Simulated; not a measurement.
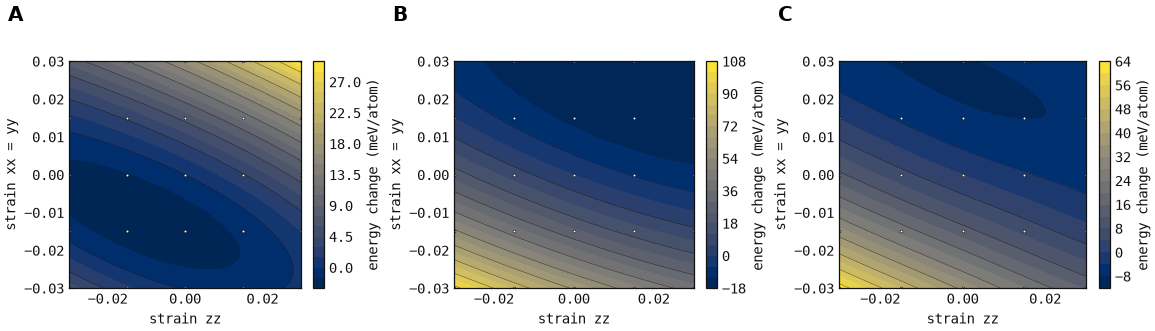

Each panel shows the map of the energy change over strain zz and strain xx = yy for one of these solids: Ca, Fm-3m (No. 225), 43.6 Å³/atom; In, I4/mmm (No. 139), 26.2 Å³/atom; PbO, P4/nmm (No. 129), 19.8 Å³/atom.

Method: biaxial strain in the xy plane and strain along z of a crystal, fractional coordinates fixed, by plane-wave density functional theory with PAW datasets, free energies less that of the undisturbed cell, pressure positive in compression. Level: PBE, no spin polarisation.

**Match the panels to the solids.**

A is Ca (energy change from −2.36 meV/atom to 29.83 meV/atom); B is PbO (energy change from −17 meV/atom to 105 meV/atom); C is In (energy change from −8.26 meV/atom to 62.73 meV/atom).

For Ca, limits of the calculation: reference crystal is not relaxed.

For In, limits of the calculation: reference crystal is not relaxed.

For PbO, limits of the calculation: reference crystal is not relaxed.

Time and hardware: 74 of the runs behind this (PBE single point) needed 2.2 to 11 s of wall time each (median 7 s), on one thread of Arm Neoverse V1 or Arm Neoverse V2. The hosts were shared with other jobs. The program was a development build.
